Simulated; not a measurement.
Run report: I, single-point calculation

The run: single-point calculation of I (C2/m, 1 atom in the cell). Method and program: DFT LDA, scalar-relativistic, plane waves, PAW, no spin polarisation.

The structure derives from a Materials Project entry. It belongs to a series of runs on one base structure; here: strain +0.0375 x Voigt [0, 0, 0, 0, 1, 0], atoms carried along. Figures and captions count atoms from 1; the log counts them from 0 in places.

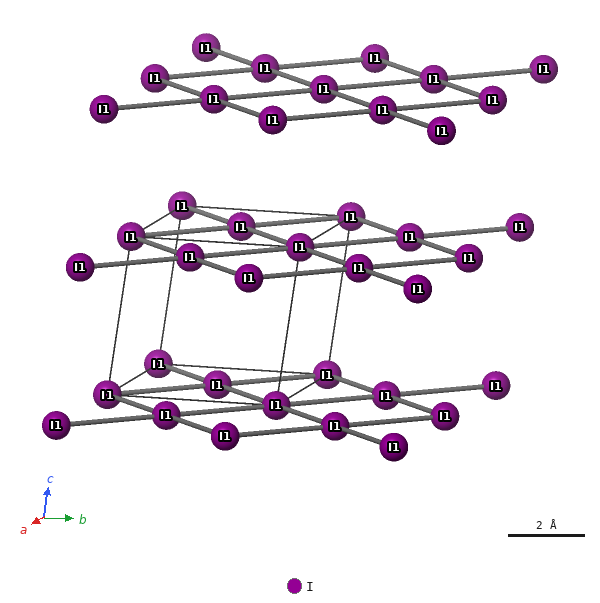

Figure 1. The structure as given in the input (ball-and-stick view of the cell 2 times as large as that of the calculation, set on its symmetry axes, repeated 2 × 2 × 2, seen slightly off an axis; atoms are numbered from 1 in the order of the input). Near neighbours in the crystal (not all of them lie inside the picture): I has 4 I at 3.23 Å.

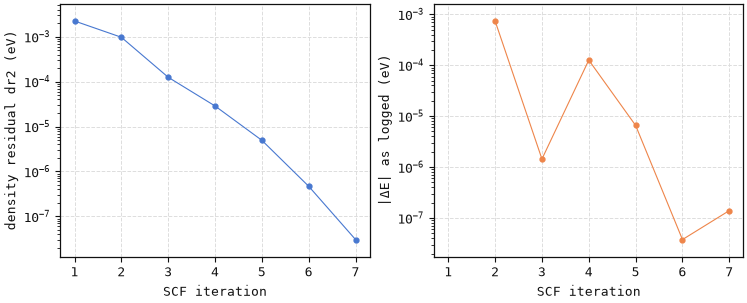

Figure 2. Convergence of the self-consistent field: density residual dr2 and size of the energy change against the SCF iteration. The residual falls at every step.

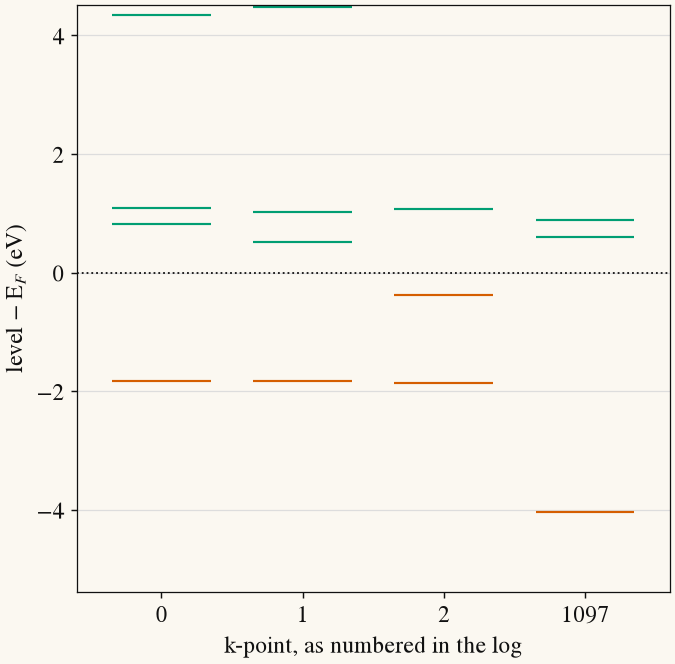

Figure 3. Kohn–Sham levels near the Fermi level (dotted) at the few k-points that the log prints; levels within 0.02 eV of each other stand side by side. The system is metallic on the full mesh.

These pictures come from the run below.

## The input
```yaml
crystal:
  lattice:
    - [0.0733095025, 2.3656004428, 3.9098401324]
    - [2.2655549692, 0.0, 3.9509447349]
    - [2.1922454667, 2.3656004428, 0.0411046025]
  atoms:
    - { symbol: I, position: [0.0, 0.0, 0.0] }
basis:
  ecutwfc: 420
kpoints:
  mp_grid: { grid: [16, 16, 16] }
hamiltonian:
  xc: lda
scf:
  occupations: { method: gaussian, width: 0.15 }
output:
  forces: true
  stress: true
  eigenvalues: true
```

Run as:
```bash
dft run input.yaml --threads 1 --pin off --max-ram 1228MiB --backend cpu --events-out ev --progress --plain --runs-dir out
```

## Log
```
Engine: dft, x86_64-unknown-linux-gnu
Pseudopotentials: kind: paw
Pseudopotential: I, paw, valence charge 17, recommended cutoff 420 eV (normal), I.paw
Functional definition: SPW92
  exchange = slater_x
  correlation = pw_c
Crystal: 1 atoms, lattice volume = 40.538 Å³
Basis set: ecut = 420 eV, 805 PW (Γ)
Bands: 13, of which v1, the nominal top of the filled ones, is band 9 counted from 1 (8 counted from 0)
Symmetry: 4 space group operations
Space group: C2/m (ITA 12), of the structure as read, at distance tolerance 3.4e-5 Å
k-points: 1098 of 4096
Non-local potential: I, projectors of the file, l = 0: 2, l = 1: 2, l = 2: 2, l = 3: 2
PAW form: soft (Blöchl's): semilocal exchange-correlation on the pseudo side does not see the compensation charge
PAW frozen core: I, regenerated for the run's functional, and the local potential with it (the file was generated under x = pbe(κ = 0.804, μ = 0.2195149727645171), c = pbe(β = 0.06672455060314922))
PAW one-centre angular grid: I, 590 points (default); XC on 64 Gauss nodes
Initial density: superposition of atomic densities (neutral atoms: chi_scale 0, normalization atom), corrected by the library's trained network
Initial wavefunctions: pseudopotential atomic-orbital guess
Functional: x = slater, c = lda
SCF iter   1: F=—  HF=-7355.775080 eV  |F-HF|=—  |Δ(HF+E_count)|=         —  Δρ=3.81e-3  dr2=2.23e-3  ethr=1.77e-3  ⟨swp⟩=5.7  Hψ=92233  notcnv=0
preconditioner: auto → Kerker (q_TF=auto, 2.360 Å⁻¹)  [metal: Δε(μ)=0.010 eV  Ē_g=13.144 eV  σ=0.150 eV  W_gap=0.04  n_scr=10 (ndim 8)  ℏωp=15.4 eV  f_vac=0.090  D(μ)=0.32/eV (n_scr^D=0)]
SCF iter   2: F=—  HF=-7355.774342 eV  |F-HF|=—  |Δ(HF+E_count)|=   7.38e-4  Δρ=2.37e-3  dr2=9.69e-4  ethr=1.31e-5  ⟨swp⟩=2.3  Hψ=29683  notcnv=0
SCF iter   3: F=—  HF=-7355.774344 eV  |F-HF|=—  |Δ(HF+E_count)|=   1.44e-6  Δρ=7.14e-4  dr2=1.25e-4  ethr=5.70e-6  ⟨swp⟩=2.0  Hψ=23345  notcnv=0
SCF iter   4: F=—  HF=-7355.774217 eV  |F-HF|=—  |Δ(HF+E_count)|=   1.26e-4  Δρ=2.90e-4  dr2=2.87e-5  ethr=7.34e-7  ⟨swp⟩=2.0  Hψ=23269  notcnv=0
SCF iter   5: F=—  HF=-7355.774211 eV  |F-HF|=—  |Δ(HF+E_count)|=   6.57e-6  Δρ=7.24e-5  dr2=4.94e-6  ethr=1.69e-7  ⟨swp⟩=2.0  Hψ=23350  notcnv=0
SCF iter   6: F=—  HF=-7355.774211 eV  |F-HF|=—  |Δ(HF+E_count)|=   3.78e-8  Δρ=2.22e-5  dr2=4.69e-7  ethr=2.91e-8  ⟨swp⟩=2.4  Hψ=16917  notcnv=0
SCF iter   7: F=-7355.774211 eV  HF=-7355.774211 eV  |F-HF|=2.32e-8  |Δ(HF+E_count)|=   1.40e-7  Δρ=7.28e-6  dr2=3.06e-8  ethr=5.88e-10  ⟨swp⟩=6.9  Hψ=72896  notcnv=0
SCF 1 converged in 7 iterations: F = -7355.774211 eV  dr2 = 3.06e-8
  greatest PAW one-centre occupation: 1.000 electrons in one spin orbital (limit 2), on the I atom at site 0 (counted from 0), in its partial waves of l = 2
SCF converged after 7 iterations
Free energy (F): -7355.774211 eV
Harris-Foulkes:  -7355.774211 eV  (|F-HF|=2.32e-8)
Internal energy: -7355.770568 eV  (E = F + TS)
E sigma→0 (E₀):  -7355.772389 eV
Entropy (-TS):   -0.003643 eV (-3.643 meV/atom)
Fermi energy:    5.588743 eV
--- Per-component energies (eV) ---
  E_band       = -392.445490
  E_kinetic    = 189.166680
  E_local      = -1993.409541  (includes V_loc(G=0)·N_el)
  E_nonlocal   = -87.366741
  E_hartree    = 1021.698019
  E_xc         = -127.144751
  E_vxc        = -128.375766  (∫ρ·V_xc dr)
  E_paw        = -4657.726386  (= ΣΔE_a)
  E_vpaw       = -415.850559  (= ΣTr[D̂ρ^β])
  E_aug_tail   = 0.000050  (compensation charges beyond the density's cutoff)
  E_ewald      = -1701.769113
  E_core_change = 0.781215  (= ΣΔE_core)
  E_smearing   = -0.003643  (= −TS)
  E_closure    = -0.000000  (closes the sum)
  Σ components = -7355.774211   (vs F -7355.774211, Δ=0.00e0)
--- Forces (eV/Å), atoms counted from 1 ---
  atom   1  I     -0.00000000     0.00000000     0.00000000
  max |Σ_I F_I| component: 4.93e-32 eV/Å
--- Stress (GPa, compression-positive) ---
       -2.706287      -0.000000      -0.147731
       -0.000000      -3.310763      -0.000000
       -0.147731      -0.000000      -0.998543
  P = ⅓ Tr σ = -2.3385 GPa (-23.385 kbar)
--- Band table (eV; the first three rows and the last of 1098) ---
  k-point 0: bands = ["-39.5866", "-39.5640", "-39.3777", "-39.3575", "-39.3118", "-8.2909", "3.7639", "6.4060", "6.6831", "9.9293", "13.3062", "13.8222", "17.8134"]
  k-point 1: bands = ["-39.5858", "-39.5642", "-39.3778", "-39.3576", "-39.3115", "-8.2488", "3.7560", "6.1086", "6.6088", "10.0722", "13.4870", "14.1384", "16.5481"]
  k-point 2: bands = ["-39.5837", "-39.5648", "-39.3782", "-39.3579", "-39.3107", "-8.1248", "3.7346", "5.2060", "6.6558", "10.4313", "13.6680", "15.1124", "15.3197"]
  k-point 1097: bands = ["-39.5866", "-39.5640", "-39.3776", "-39.3573", "-39.3116", "-8.0388", "1.5593", "6.1835", "6.4815", "12.7419", "12.8596", "16.0922", "20.5075"]
```

## Summary

| quantity | value |
| --- | --- |
| outcome | converged |
| space group (tolerance 0.01 Å) | C2/m (12) |
| electrons treated | 17 |
| free energy | −7355.7742 eV |
| Fermi energy | 5.589 eV |
| gap on the k-point mesh | none (metallic) |
| pressure | −2.34 GPa |
| largest force (length of the vector) | under 0.001 eV/Å |
| hardware | 1 thread of an x86-64 CPU, shared host |
| wall time | 15 s |
| peak memory | 0.79 GiB |

## Notes

The cell holds an odd number of electrons but the run has no spin polarisation.
